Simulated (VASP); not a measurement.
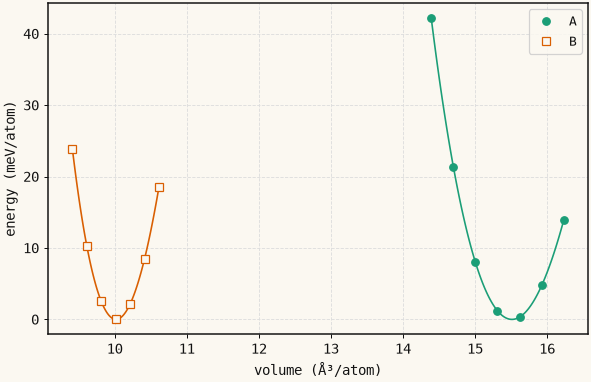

The figure compares two calculations of the energy against volume, each curve from its own zero. The first is for FeO, space group Fm-3m (No. 225).

The cell holds 2 atoms.

Method: plane-wave DFT, collinear spins; energies at scaled volumes of the given cell, shape and fractions fixed, counted from the fit's minimum, third-order Birch-Murnaghan fit (VASP 6.6.1). Level: PBE, collinear spin.

| setting | value |
| --- | --- |
| k mesh | 11×11×11 |
| occupations | Fermi–Dirac |
| smearing width | 0.05 eV |
| potentials | VASP PAW PBE potentials, recommended |
| wave cutoff | 520 eV |

In the second, Fe is replaced by Ce on all its sites, which gives CeO in the same structure. The second calculation uses k mesh 9×9×9.

Which of A and B is the second calculation, and what did the change do?

Answer. A. The equilibrium volume rises from 10.02 to 15.51 Å³/atom (+55 %) and the bulk modulus falls from 186 to 146 GPa (−22 %).

For CeO, limits of the calculation: may lie on a higher state.

V0 and the bulk modulus come from third-order Birch–Murnaghan fits.

Wall times with 2 atoms in the input: PBE equation of state (14 runs), 68 s to 14 min each; PBE single point (2 runs), 1.9 to 2.2 min each. They ran on one MPI rank of AMD EPYC 7R43 (Zen 3). Launch command: `mpirun -np 1 vasp_std > vasp.out`. The times give a sense of scale, and aren't a controlled comparison. The hosts were shared, so the times are rough.
